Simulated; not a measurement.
# Geometry relaxation of Sn$_{8}$HO$_{17}$ (part 4 of 5)

The same run, continued: Sn$_{8}$HO$_{17}$ (slab, 26 atoms in the cell); DFT PBE, scalar-relativistic, plane waves, PAW, PAW set soft_1, spin-polarised; cutoff 420 eV, 2×2×1 k-mesh, Gaussian smearing of 0.05 eV, collinear spins. The structure derives from a Materials Project entry. The input holds or restrains some coordinates. It belongs to a series of runs on one base structure; here: end point A relaxed.

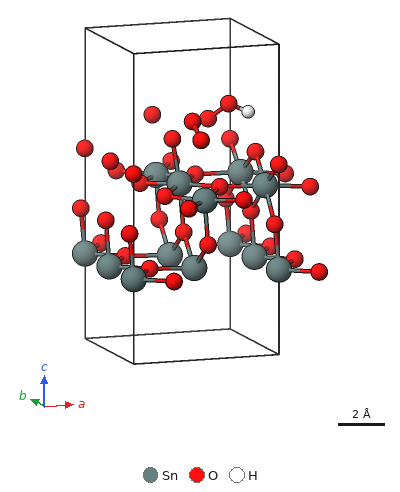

*The geometry at step 36 of the log (ball-and-stick view of the cell of the calculation, with the vacuum cut short, seen slightly off an axis; bonded neighbours outside the cell are drawn too).*

### Trajectory as extended XYZ, continued
```
26
Lattice="6.8270 0.0000 0.0000 0.0000 6.4818 0.0000 0.0000 0.0000 17.7265" Properties=species:S:1:pos:R:3:forces:R:3 step=20 energy=-57839.12090
Sn    3.4135    1.6204    1.0000    0.4014   0.2430  -0.0404
Sn    0.0000    0.0000    1.0000   -0.4095   0.0139   0.6128
O     6.6535    0.0176    3.0542    0.0187   0.0013   0.0355
O     2.0362    1.6132    4.3701    0.0096  -0.0378   0.0022
O     1.3198    1.6204    1.0996    0.0649  -0.0258  -0.6260
O     3.4916    0.0000    2.3212   -0.0092   0.0895  -0.5747
Sn    6.7455    1.6259    4.5436   -0.0104   0.0339   0.0062
Sn    3.3357    0.0205    4.3338   -0.0026  -0.0247  -0.0155
O     3.2930    0.1495    7.1155    0.2199   0.2825   0.2553
O     3.9477    0.9442    7.7728   -0.2914  -0.3155  -0.2306
O     4.6226    1.6043    4.5524   -0.0171   0.0161   0.0008
O    -0.0263    0.0187    5.7537    0.0244  -0.0120  -0.0214
Sn    3.4135    4.8613    1.0000    0.4077  -0.2439  -0.0140
Sn    0.0000    3.2409    1.0000   -0.3983   0.0038   0.8145
O     6.6762    3.2515    3.0689   -0.0343  -0.0024  -0.0348
O     2.0377    4.9135    4.3566   -0.0173   0.0348   0.0087
O     1.3198    4.8613    1.0996    0.0596   0.0400  -0.6156
O     3.4916    3.2409    2.3212   -0.0692   0.0006   0.4549
Sn    6.7487    4.8961    4.5383   -0.0081  -0.0360  -0.0136
Sn    3.3315    3.2623    4.5351   -0.0084   0.0201  -0.0039
O     3.1223    3.2464    6.5906   -0.0052  -0.0088  -0.0050
O     4.7799    4.4622    7.1708    0.0784   0.0630   0.1593
O     4.6244    4.9108    4.4963   -0.0012  -0.0160  -0.0056
O    -0.0200    3.2645    5.7275   -0.0073  -0.0034   0.0418
O     4.9797    4.5254    8.4993    0.0852   0.0234  -0.0693
H     5.7413    5.1565    8.5814   -0.0808  -0.1395  -0.1221
26
Lattice="6.8270 0.0000 0.0000 0.0000 6.4818 0.0000 0.0000 0.0000 17.7265" Properties=species:S:1:pos:R:3:forces:R:3 step=23 energy=-57839.16241
Sn    3.4135    1.6204    1.0000    0.4021   0.2416  -0.0552
Sn    0.0000    0.0000    1.0000   -0.4335   0.0131   0.5854
O     6.6463    0.0067    3.0559    0.0169   0.0071   0.0194
O     2.0224    1.5977    4.3678   -0.0040  -0.0288   0.0015
O     1.3198    1.6204    1.0996    0.0685  -0.0298  -0.6086
O     3.4916    0.0000    2.3212   -0.0224   0.0741  -0.5637
Sn    6.7303    1.6062    4.5487    0.0041   0.0356  -0.0003
Sn    3.3199    0.0041    4.3320    0.0057  -0.0031   0.0066
O     3.1091   -0.0317    7.1510    0.1113   0.1918   0.1766
O     3.5574    0.8276    7.8913   -0.1237  -0.1912  -0.1788
O     4.6079    1.5851    4.5671   -0.0055   0.0203  -0.0019
O    -0.0319   -0.0055    5.7547    0.0205  -0.0020  -0.0148
Sn    3.4135    4.8613    1.0000    0.4137  -0.2416  -0.0305
Sn    0.0000    3.2409    1.0000   -0.4216  -0.0130   0.7857
O     6.6629    3.2357    3.0695   -0.0229   0.0099  -0.0216
O     2.0235    4.8971    4.3545   -0.0094   0.0237  -0.0013
O     1.3198    4.8613    1.0996    0.0618   0.0299  -0.5866
O     3.4916    3.2409    2.3212   -0.0884  -0.0494   0.4744
Sn    6.7335    4.8792    4.5289    0.0045  -0.0482  -0.0130
Sn    3.3167    3.2466    4.5325    0.0095   0.0088   0.0060
O     3.1243    3.2234    6.5890    0.0129  -0.0052  -0.0027
O     4.8633    4.3852    7.1072    0.0815  -0.0918   0.3738
O     4.6104    4.8963    4.4870   -0.0003  -0.0204   0.0002
O    -0.0224    3.2497    5.7281   -0.0140   0.0089   0.0207
O     5.2789    4.2683    8.3883    0.3555   0.4796  -0.4212
H     6.0780    4.8752    8.3843   -0.4211  -0.4182   0.0529
26
Lattice="6.8270 0.0000 0.0000 0.0000 6.4818 0.0000 0.0000 0.0000 17.7265" Properties=species:S:1:pos:R:3:forces:R:3 step=26 energy=-57839.18621
Sn    3.4135    1.6204    1.0000    0.4030   0.2438  -0.0541
Sn    0.0000    0.0000    1.0000   -0.4338   0.0106   0.5778
O     6.6511    0.0062    3.0560   -0.0034   0.0086  -0.0008
O     2.0274    1.5972    4.3672    0.0103  -0.0068   0.0015
O     1.3198    1.6204    1.0996    0.0709  -0.0273  -0.5996
O     3.4916    0.0000    2.3212   -0.0087   0.0646  -0.5259
Sn    6.7360    1.6074    4.5445   -0.0046   0.0079  -0.0027
Sn    3.3257    0.0043    4.3342   -0.0060  -0.0106  -0.0135
O     3.1142   -0.0966    7.1276   -0.0408  -0.1323  -0.1174
O     3.3619    0.8232    7.8785    0.0336   0.1552   0.1055
O     4.6130    1.5874    4.5676   -0.0019  -0.0007   0.0035
O    -0.0164   -0.0036    5.7481    0.0018  -0.0105   0.0082
Sn    3.4135    4.8613    1.0000    0.4110  -0.2440  -0.0325
Sn    0.0000    3.2409    1.0000   -0.4332  -0.0077   0.7640
O     6.6593    3.2388    3.0709   -0.0002  -0.0075  -0.0071
O     2.0276    4.8969    4.3530    0.0092   0.0065  -0.0069
O     1.3198    4.8613    1.0996    0.0657   0.0293  -0.5849
O     3.4916    3.2409    2.3212   -0.0800  -0.0411   0.4855
Sn    6.7380    4.8778    4.5294    0.0146  -0.0137  -0.0216
Sn    3.3204    3.2472    4.5352   -0.0051  -0.0001  -0.0055
O     3.1245    3.2254    6.5908   -0.0095  -0.0097   0.0144
O     4.9244    4.3047    7.1243    0.0183   0.0029   0.0413
O     4.6150    4.8955    4.5008   -0.0028   0.0081  -0.0021
O    -0.0132    3.2475    5.7312    0.0045   0.0190   0.0124
O     5.3560    4.0796    8.3728    0.0968   0.0186  -0.0326
H     6.2505    4.5079    8.3647   -0.1098  -0.0629  -0.0072
26
Lattice="6.8270 0.0000 0.0000 0.0000 6.4818 0.0000 0.0000 0.0000 17.7265" Properties=species:S:1:pos:R:3:forces:R:3 step=29 energy=-57839.20159
Sn    3.4135    1.6204    1.0000    0.4041   0.2454  -0.0548
Sn    0.0000    0.0000    1.0000   -0.4352   0.0116   0.5535
O     6.6490    0.0078    3.0545   -0.0051  -0.0020   0.0004
O     2.0298    1.5979    4.3649    0.0068  -0.0054  -0.0055
O     1.3198    1.6204    1.0996    0.0732  -0.0280  -0.5938
O     3.4916    0.0000    2.3212    0.0005   0.0582  -0.5039
Sn    6.7386    1.6085    4.5418   -0.0072   0.0090  -0.0037
Sn    3.3280    0.0049    4.3353   -0.0075  -0.0125  -0.0151
O     3.0848   -0.0836    7.1011    0.0331   0.0828   0.0584
O     3.3155    0.8678    7.8248   -0.0293  -0.0672  -0.0640
O     4.6149    1.5893    4.5686    0.0063   0.0025   0.0090
O    -0.0084   -0.0021    5.7437   -0.0071  -0.0004   0.0088
Sn    3.4135    4.8613    1.0000    0.4090  -0.2458  -0.0358
Sn    0.0000    3.2409    1.0000   -0.4417  -0.0063   0.7495
O     6.6593    3.2405    3.0724    0.0008  -0.0085  -0.0049
O     2.0300    4.8968    4.3479    0.0072   0.0055  -0.0066
O     1.3198    4.8613    1.0996    0.0673   0.0320  -0.5810
O     3.4916    3.2409    2.3212   -0.0700  -0.0329   0.4944
Sn    6.7409    4.8790    4.5275    0.0154  -0.0050  -0.0102
Sn    3.3214    3.2479    4.5364   -0.0076  -0.0044  -0.0059
O     3.1124    3.2261    6.5916   -0.0189  -0.0077  -0.0003
O     4.9561    4.2061    7.1490    0.1053   0.0188   0.0973
O     4.6170    4.8966    4.5147   -0.0017   0.0068   0.0077
O    -0.0044    3.2489    5.7317    0.0054   0.0073   0.0060
O     5.4023    3.8171    8.3518   -0.2977  -0.1396  -0.0034
H     6.3251    4.1575    8.3658    0.1951   0.0855  -0.0961
26
Lattice="6.8270 0.0000 0.0000 0.0000 6.4818 0.0000 0.0000 0.0000 17.7265" Properties=species:S:1:pos:R:3:forces:R:3 step=33 energy=-57839.24603
Sn    3.4135    1.6204    1.0000    0.4033   0.2459  -0.0813
Sn    0.0000    0.0000    1.0000   -0.4528   0.0073   0.5109
O     6.6322    0.0071    3.0534   -0.0034   0.0083   0.0074
O     2.0237    1.5956    4.3488   -0.0014  -0.0020  -0.0023
O     1.3198    1.6204    1.0996    0.0803  -0.0363  -0.5651
O     3.4916    0.0000    2.3212    0.0242   0.0520  -0.4701
Sn    6.7331    1.6125    4.5365    0.0081   0.0024  -0.0312
Sn    3.3277    0.0073    4.3344    0.0032   0.0022   0.0067
O     3.1620   -0.0391    7.0752    0.0008   0.1399   0.1127
O     3.1833    0.9582    7.7749   -0.0096  -0.1424  -0.1169
O     4.6082    1.5985    4.5826   -0.0005   0.0041   0.0026
O    -0.0126    0.0061    5.7418    0.0011  -0.0036  -0.0014
Sn    3.4135    4.8613    1.0000    0.4053  -0.2471  -0.0660
Sn    0.0000    3.2409    1.0000   -0.4736  -0.0006   0.7162
O     6.6556    3.2441    3.0765   -0.0041  -0.0092   0.0248
O     2.0239    4.9038    4.3336    0.0042  -0.0008  -0.0018
O     1.3198    4.8613    1.0996    0.0753   0.0412  -0.5594
O     3.4916    3.2409    2.3212   -0.0644  -0.0159   0.5335
Sn    6.7371    4.8839    4.5298    0.0094   0.0025   0.0027
Sn    3.3060    3.2502    4.5327   -0.0050   0.0052  -0.0118
O     3.0291    3.2290    6.5823   -0.0186  -0.0036   0.0070
O     4.9499    4.0475    7.1905    0.2712  -0.2668   0.3550
O     4.6095    4.8959    4.5456    0.0002  -0.0029   0.0058
O     0.0062    3.2514    5.7357    0.0184   0.0115   0.0069
O     5.4845    3.3261    8.1941    0.1538   0.2573  -0.2882
H     6.4674    3.4713    8.0556   -0.4258  -0.0487  -0.0970
26
Lattice="6.8270 0.0000 0.0000 0.0000 6.4818 0.0000 0.0000 0.0000 17.7265" Properties=species:S:1:pos:R:3:forces:R:3 step=36 energy=-57839.33026
Sn    3.4135    1.6204    1.0000    0.3997   0.2497  -0.1104
Sn    0.0000    0.0000    1.0000   -0.4721  -0.0045   0.4743
O     6.6267    0.0001    3.0552   -0.0030   0.0175   0.0219
O     2.0297    1.5852    4.3346    0.0180  -0.0120  -0.0018
O     1.3198    1.6204    1.0996    0.0902  -0.0445  -0.5360
O     3.4916    0.0000    2.3212    0.0578   0.0304  -0.4116
Sn    6.7415    1.6076    4.5278    0.0284   0.0000  -0.0373
Sn    3.3411    0.0036    4.3356   -0.0041   0.0020  -0.0223
O     3.1547   -0.0299    7.0707   -0.0022   0.0198   0.0142
O     3.1096    0.9811    7.7438   -0.0044  -0.0060  -0.0208
O     4.6137    1.6014    4.5958   -0.0066   0.0133   0.0160
O    -0.0076    0.0071    5.7431    0.0001  -0.0092  -0.0022
Sn    3.4135    4.8613    1.0000    0.4003  -0.2505  -0.1000
Sn    0.0000    3.2409    1.0000   -0.5016   0.0064   0.6868
O     6.6588    3.2431    3.0841   -0.0042  -0.0013   0.0912
O     2.0301    4.9060    4.3293    0.0140   0.0048   0.0010
O     1.3198    4.8613    1.0996    0.0892   0.0445  -0.5393
O     3.4916    3.2409    2.3212   -0.0495  -0.0123   0.5929
Sn    6.7453    4.8802    4.5380    0.0267   0.0023   0.0015
Sn    3.3002    3.2461    4.5315   -0.0307   0.0034  -0.0609
O     2.9474    3.1994    6.5732   -0.0516  -0.0271   0.0299
O     4.9056    3.9790    7.2248    0.2997  -0.2254   0.2638
O     4.6144    4.8856    4.5690   -0.0078  -0.0149   0.0149
O     0.0433    3.2406    5.7405    0.0416  -0.0541   0.0678
O     5.5724    3.1333    8.0097   -0.2074   0.1325  -0.1211
H     6.4929    3.1534    7.5822   -0.1199   0.1354  -0.3118
26
Lattice="6.8270 0.0000 0.0000 0.0000 6.4818 0.0000 0.0000 0.0000 17.7265" Properties=species:S:1:pos:R:3:forces:R:3 step=39 energy=-57839.84921
Sn    3.4135    1.6204    1.0000    0.3387   0.2860  -0.3689
Sn    0.0000    0.0000    1.0000   -0.5387  -0.0153   0.1763
O     6.6203   -0.0113    3.0607    0.0050  -0.0061   0.2624
O     2.0372    1.5616    4.3171   -0.0859  -0.0217   0.0095
O     1.3198    1.6204    1.0996    0.1532  -0.0448  -0.3733
O     3.4916    0.0000    2.3212    0.0882  -0.0340  -0.1192
Sn    6.7548    1.5814    4.5220    0.0032  -0.3230  -0.4005
Sn    3.3605   -0.0073    4.3334    0.0172   0.0044  -0.1200
O     3.1523   -0.0114    7.0747   -0.0076   0.0385  -0.0241
O     3.0765    1.0274    7.7000    0.0045   0.0934  -0.0167
O     4.6231    1.5982    4.6232    0.0422   0.0122   0.0645
O    -0.0032   -0.0058    5.7578   -0.0036  -0.0271   0.0514
Sn    3.4135    4.8613    1.0000    0.3505  -0.2815  -0.3719
Sn    0.0000    3.2409    1.0000   -0.5131   0.0003   0.5149
O     6.6761    3.2357    3.1194    0.0238   0.0246   0.5031
O     2.0376    4.9014    4.3452   -0.0816  -0.0751   0.1035
O     1.3198    4.8613    1.0996    0.1613   0.0344  -0.3733
O     3.4916    3.2409    2.3212   -0.0200  -0.0096   0.9544
Sn    6.7542    4.8761    4.5454   -0.0709   0.3132  -0.4575
Sn    3.2924    3.2306    4.5193    0.0002  -0.0588  -0.1382
O     2.8864    3.1670    6.5576    0.0410  -0.0384  -0.1298
O     4.8193    4.0382    7.3985    0.6640  -0.8422   0.6964
O     4.6199    4.8634    4.6075    0.0860   0.0014   0.0397
O     0.0805    3.2159    5.7524   -0.1108  -0.0640   1.0591
O     5.6156    3.0675    7.7647   -1.0633   1.0130   0.1469
H     6.4627    3.1547    7.0013    0.5148   0.0205  -1.6869
26
Lattice="6.8270 0.0000 0.0000 0.0000 6.4818 0.0000 0.0000 0.0000 17.7265" Properties=species:S:1:pos:R:3:forces:R:3 step=42 energy=-57841.04535
Sn    3.4135    1.6204    1.0000    0.2929   0.1861  -0.6451
Sn    0.0000    0.0000    1.0000   -0.6779  -0.0200  -0.3663
O     6.6191   -0.0258    3.0677    0.0016  -0.0076  -0.1113
O     2.0198    1.5369    4.3114    0.0189  -0.0748  -0.0803
O     1.3198    1.6204    1.0996    0.2108   0.0613  -0.1930
O     3.4916    0.0000    2.3212    0.0867  -0.0897  -0.0380
Sn    6.7502    1.5270    4.4754    0.0094   0.2172   0.1677
Sn    3.3534   -0.0259    4.3223   -0.0349  -0.0449   0.1589
O     3.1446    0.1066    7.0603    0.0026   0.1237  -0.0338
O     3.0874    1.1910    7.6134    0.0050   0.1214  -0.1097
O     4.6276    1.5758    4.6301    0.0023  -0.0542  -0.0865
O    -0.0176   -0.0196    5.7672   -0.0122  -0.0161  -0.0953
Sn    3.4135    4.8613    1.0000    0.3228  -0.1839  -0.6731
Sn    0.0000    3.2409    1.0000   -0.5177  -0.0107   0.5888
O     6.7035    3.2260    3.1918    0.0068  -0.0041  -0.1810
O     2.0244    4.8812    4.3954    0.0021   0.0449  -0.0467
O     1.3198    4.8613    1.0996    0.2239  -0.0727  -0.1794
O     3.4916    3.2409    2.3212   -0.0120  -0.0414   1.0712
Sn    6.7400    4.9057    4.4915    0.0135  -0.2162   0.1743
Sn    3.2967    3.2061    4.4679   -0.0340   0.0108   0.2128
O     2.9229    3.1591    6.4872    0.0650  -0.0842  -0.0729
O     4.8136    4.0713    7.8662   -0.6298   0.9148   0.1331
O     4.6231    4.8535    4.6083    0.0216   0.0238  -0.0531
O     0.0579    3.2043    5.7435    1.2545   0.1515  -3.3433
O     5.5896    3.1580    8.0356    0.5241  -0.7740   0.5812
H     6.5463    3.1598    6.5921   -1.1435  -0.1620   3.2222
26
Lattice="6.8270 0.0000 0.0000 0.0000 6.4818 0.0000 0.0000 0.0000 17.7265" Properties=species:S:1:pos:R:3:forces:R:3 step=45 energy=-57841.46377
Sn    3.4135    1.6204    1.0000    0.2926   0.1756  -0.6189
Sn    0.0000    0.0000    1.0000   -0.6783  -0.0281  -0.2175
O     6.6390   -0.0331    3.0766   -0.0081  -0.0099  -0.2232
O     2.0231    1.5318    4.3038    0.0002   0.0998   0.0462
O     1.3198    1.6204    1.0996    0.2040   0.0757  -0.2110
O     3.4916    0.0000    2.3212    0.0745  -0.1241  -0.0421
Sn    6.7544    1.5310    4.4810   -0.0567  -0.1215   0.0608
Sn    3.3520   -0.0344    4.3244    0.0157   0.0252   0.1139
O     3.1630    0.3371    6.9813    0.0015  -0.0073  -0.1740
O     3.1654    1.4381    7.5068   -0.0392   0.6922  -0.2095
O     4.6340    1.5638    4.6035    0.0128  -0.0051  -0.1104
O    -0.0202   -0.0265    5.7607    0.0115  -0.0071   0.0262
Sn    3.4135    4.8613    1.0000    0.3214  -0.1730  -0.6625
Sn    0.0000    3.2409    1.0000   -0.4884  -0.0140   0.5369
O     6.7106    3.2204    3.1869    0.0085   0.0146   0.0791
O     2.0270    4.8724    4.4003    0.0164  -0.0426  -0.0112
O     1.3198    4.8613    1.0996    0.2190  -0.0925  -0.2003
O     3.4916    3.2409    2.3212   -0.0053  -0.0373   1.0581
Sn    6.7424    4.8883    4.4974    0.0178   0.1027   0.1336
Sn    3.3086    3.2002    4.4689    0.0080  -0.0741   0.1165
O     3.0249    3.1923    6.4952    0.1335  -0.5209   0.3345
O     4.8322    4.2320    8.3668    0.6709  -0.7790   0.1614
O     4.6298    4.8522    4.5994   -0.0374  -0.0302  -0.0269
O     0.0293    3.1937    5.7738   -0.0235  -0.0365  -0.0383
O     5.6174    3.2793    8.4399   -0.6542   0.8375   0.0066
H     6.5146    3.1393    6.6834   -0.0160   0.0789   0.0732
26
Lattice="6.8270 0.0000 0.0000 0.0000 6.4818 0.0000 0.0000 0.0000 17.7265" Properties=species:S:1:pos:R:3:forces:R:3 step=49 energy=-57842.22695
Sn    3.4135    1.6204    1.0000    0.2972   0.0938  -0.5718
Sn    0.0000    0.0000    1.0000   -0.6591  -0.0316  -0.1632
O     6.6892   -0.0165    3.0767    0.0028  -0.0322  -0.0445
O     2.0325    1.6124    4.2870   -0.0299   0.0594   0.0154
O     1.3198    1.6204    1.0996    0.1900   0.1353  -0.2335
O     3.4916    0.0000    2.3212   -0.0172  -0.1735   0.4152
Sn    6.7714    1.5737    4.4743   -0.0191  -0.1913  -0.0436
Sn    3.3512    0.0140    4.3657    0.0186   0.0689   0.3077
O     3.2011    0.6648    6.7285   -0.0603  -0.4824  -0.2034
O     3.4750    1.8017    7.2863    0.0500   0.3876  -0.0715
O     4.6682    1.6134    4.4696    0.0464   0.0440  -0.0244
O    -0.0194    0.0197    5.7563    0.0001   0.0509   0.0626
Sn    3.4135    4.8613    1.0000    0.3245  -0.0951  -0.6563
Sn    0.0000    3.2409    1.0000   -0.4441   0.0470   0.5976
O     6.7361    3.2706    3.2036    0.0009  -0.0148   0.0646
O     2.0574    4.8781    4.4955   -0.0149  -0.0880   0.0245
O     1.3198    4.8613    1.0996    0.2197  -0.1287  -0.2410
O     3.4916    3.2409    2.3212    0.0029   0.1737   0.8487
Sn    6.7597    4.9177    4.5235   -0.0202   0.1719  -0.0393
Sn    3.3468    3.2234    4.4399    0.0041   0.1350  -0.3437
O     3.2741    3.0382    6.5632    0.0325  -0.0885   0.3114
O     5.0245    4.5508    8.9998    0.2459  -0.3065  -0.0577
O     4.6323    4.8773    4.6275    0.0550  -0.0830  -0.0003
O     0.0283    3.2268    5.8241   -0.0293   0.0098   0.1488
O     5.7629    3.6005    8.7756   -0.2381   0.3284   0.0748
H     6.4383    3.2158    6.7079    0.0424   0.0106  -0.1756
26
Lattice="6.8270 0.0000 0.0000 0.0000 6.4818 0.0000 0.0000 0.0000 17.7265" Properties=species:S:1:pos:R:3:forces:R:3 step=52 energy=-57842.30822
Sn    3.4135    1.6204    1.0000    0.2930  -0.0003  -0.5523
Sn    0.0000    0.0000    1.0000   -0.6195  -0.0536  -0.1976
O     6.7289   -0.0368    3.0736   -0.0029  -0.0005   0.0938
O     2.0702    1.6167    4.3042   -0.0127  -0.0166   0.0331
O     1.3198    1.6204    1.0996    0.1931   0.1370  -0.2539
O     3.4916    0.0000    2.3212   -0.0044  -0.2433   0.8018
Sn    6.8137    1.5592    4.4674   -0.0403  -0.0189  -0.1590
Sn    3.3943    0.0059    4.4147   -0.0162   0.0526   0.0357
O     3.3241    0.4440    6.6387    0.0458   0.0802  -0.0397
O     3.7067    1.6163    7.2073   -0.0640  -0.1817  -0.0324
O     4.7117    1.6226    4.4221    0.0437  -0.0405  -0.0085
O     0.0001    0.0131    5.7528   -0.0043  -0.0012   0.0759
Sn    3.4135    4.8613    1.0000    0.3127   0.0019  -0.6657
Sn    0.0000    3.2409    1.0000   -0.4123   0.0457   0.6375
O     6.7806    3.2597    3.2037   -0.0087   0.0445  -0.0259
O     2.0953    4.8459    4.5392    0.0319   0.0287   0.0302
O     1.3198    4.8613    1.0996    0.2287  -0.1465  -0.2860
O     3.4916    3.2409    2.3212    0.0291   0.2024   0.6407
Sn    6.7972    4.9070    4.5280    0.0261  -0.0330  -0.1320
Sn    3.3852    3.2167    4.4052   -0.0536  -0.0540  -0.1193
O     3.3954    2.8145    6.6227   -0.0061   0.0546  -0.0650
O     5.0678    4.7943    9.0944    0.0021  -0.0042  -0.0032
O     4.6725    4.8365    4.6285    0.0275   0.0608   0.0235
O     0.0650    3.2070    5.8288   -0.0161   0.0324   0.1513
O     5.6264    3.7662    8.7557    0.0159   0.0189   0.0198
H     6.3340    3.1870    6.6272    0.0144   0.0329   0.0002
```

The PBE relaxation behind this (26 atoms in its input) took 21 min on 4 threads of Arm Neoverse V2, with a peak memory of 3.1 GiB. The command was `dft run input.yaml --threads 4 --pin off --max-ram 10240MiB --backend cpu --events-out ev --progress --plain --runs-dir out`. The host was shared with other jobs. The program was a development build.
